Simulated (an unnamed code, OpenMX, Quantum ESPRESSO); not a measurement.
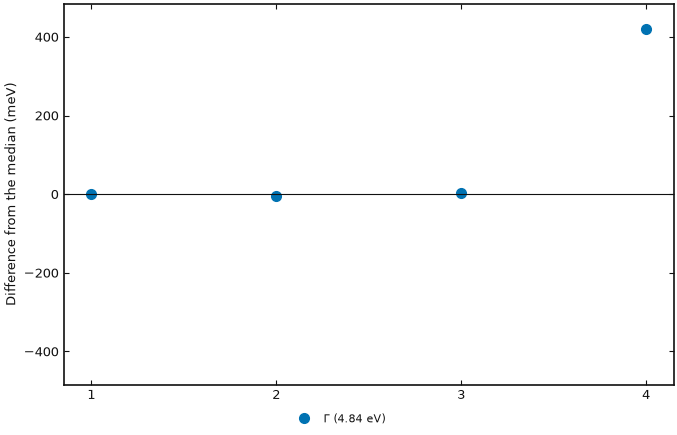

Lowest conduction level at Γ, counted from the valence-band top at Γ, for SiO₂, space group I4_122 (No. 98), 12 atoms in the primitive cell; a = 5.676 Å, c = 11.320 Å (tetragonal axes). Four runs by three programs used PBE (no spin polarisation, no spin-orbit coupling) on the same cell and 7×7×7 k mesh. The plot shows each result less the median of the plane-wave and all-electron runs, which the legend gives.

### The programs are the unnamed code, unnamed-code LAPW, OpenMX and Quantum ESPRESSO. Which number lies farthest out, and which program is it likely to be?

Number 4, off by +421 meV at Γ; it is OpenMX (local basis). The numbers: 1 Quantum ESPRESSO; 2 the unnamed code; 3 unnamed-code LAPW; 4 OpenMX.

The plane-wave and all-electron programs (unnamed code, unnamed-code LAPW and Quantum ESPRESSO) agree within 7 meV at this point. OpenMX departs by +421 meV (at Γ).

| program | kind | valence electrons | Γ (eV) |
| --- | --- | --- | --- |
| Quantum ESPRESSO | plane waves | 64 | 4.840 |
| unnamed code | plane waves | 64 | 4.836 |
| unnamed-code LAPW | all-electron | – | 4.842 |
| OpenMX | local basis | 64 | 5.261 |

Settings. SSSP 1.3 efficiency PBE, 748 eV cutoff, Fermi-Dirac smearing of 0.05 eV (Quantum ESPRESSO 7.5). Unnamed-code PAW, 420 eV cutoff, Fermi-Dirac smearing of 0.05 eV (unnamed code). all-electron LAPW, 7×7×7 k mesh in the self-consistent step, Fermi-Dirac smearing of 0.05 eV (unnamed code). OpenMX 2013 PBE set, Si7.0-s2p2d1, O6.0-s2p2d1, grid cutoff 400 Ry, Fermi-Dirac smearing of 0.05 eV (OpenMX 3.8.5).

LDA, GGA and most meta-GGA functionals understate gaps. The usual form of SiO2 is α-quartz. OpenMX: the basis of atomic orbitals isn't converged, which shifts gaps and empty levels.

Time and hardware (inputs of 12 atoms): PBE single point in the unnamed code, 7.2 s on 4 threads. The hosts were shared with other jobs. The unnamed code was a development build.
